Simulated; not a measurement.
Input structure:

```
CELL_PARAMETERS angstrom
2.88947 0.00000 0.00000
-1.44473 2.50235 0.00000
0.00000 0.00000 5.86080
ATOMIC_POSITIONS crystal
Ta 0.00000 0.00000 0.00000
Ta 0.00000 0.00000 0.50000
N 0.66667 0.33333 0.75000
N 0.33333 0.66667 0.25000
```

### Work out the structure from the coordinates.

The formula is TaN. The structure has P6_3/mmc (No. 194) symmetry and a primitive hexagonal lattice. The structure is of the kind named nickel arsenide (NiAs) type. The cell has 4 atoms, namely 2 Ta, 2 N. Each Ta atom is coordinated by eight Ta and six N (2.89 to 2.93 Å to Ta, 2.22 Å to N). Around each N lie six Ta in a trigonal prismatic arrangement at 2.22 Å. The bonds build a three-dimensional framework.

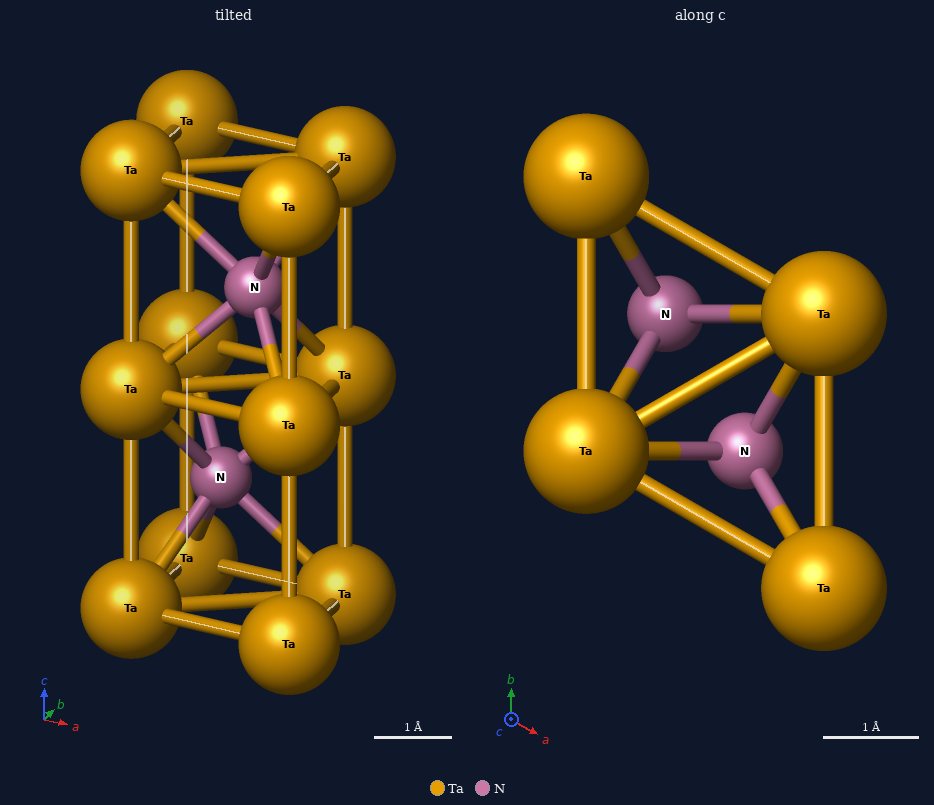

Drawn in the ball-and-stick manner and seen slightly off an axis and along the c axis. The frame is the conventional unit cell; atoms at its boundary are shown with their periodic copies. Colours: tantalum orange, nitrogen pink.

Provenance: a structure based on an entry of the Crystallography Open Database. Earlier steps of the study, as a rule a relaxation of our own, may have changed the cell and positions, so they can lie some per cent off the listed ones. A calculation with the program used it as input.

A run of the PBEsol single point behind this (4 atoms in its input) took 3 s of wall time on 4 threads of Intel Xeon 6975P-C (Granite Rapids), with a peak memory of 0.6 GiB. Launch command: `dft run input.yaml --threads 4 --pin off --max-ram 10240MiB --backend cpu --events-out ev --progress --plain --runs-dir out`. The host was shared with other jobs. The program was a development build.
